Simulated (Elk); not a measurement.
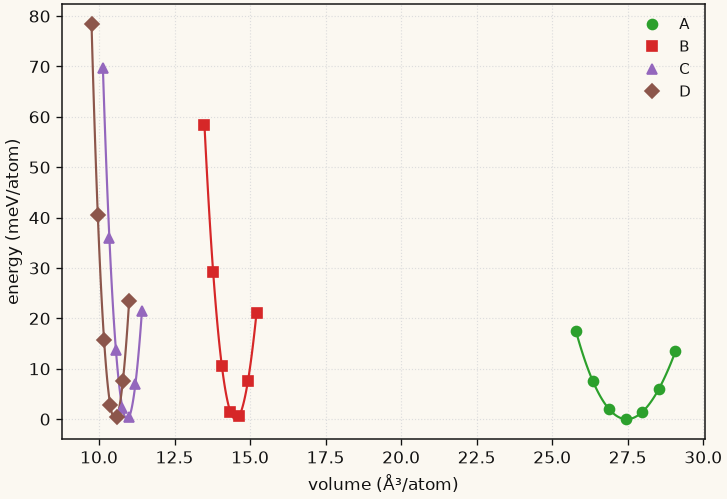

Plotted: energy against volume, with one curve for each compound, for MoP, PbS, TaN and WC (all in space group P-6m2 (No. 187)). The labels are replaced by letters.

How it was computed, with Elk 11.2.3 (patched build): all-electron LAPW DFT, no spin polarisation; energies at scaled volumes of the given cell, shape and fractions fixed, counted from the fit's minimum, third-order Birch-Murnaghan fit. Level: PBE.

occupations Fermi–Dirac; smearing width 0.05 eV; potentials APW+lo converged.

### Which letter stands for which compound?

A: PbS; B: MoP; C: TaN; D: WC.

Keep in mind: spin-orbit coupling left out, heavy elements (PbS); the atomic fractions, and in a volume scan the shape, are frozen while scaling, which makes layered, chain and framework solids too stiff.

Cost: 4 timed runs behind this (PBE single point; inputs of 2 atoms) took 8.5 to 14 min of wall time each, on 4 threads of various AMD EPYC, Arm Neoverse and Intel Xeon processors. Launch command: `OMP_NUM_THREADS=4 elk`. The hosts were shared, so the times are rough.
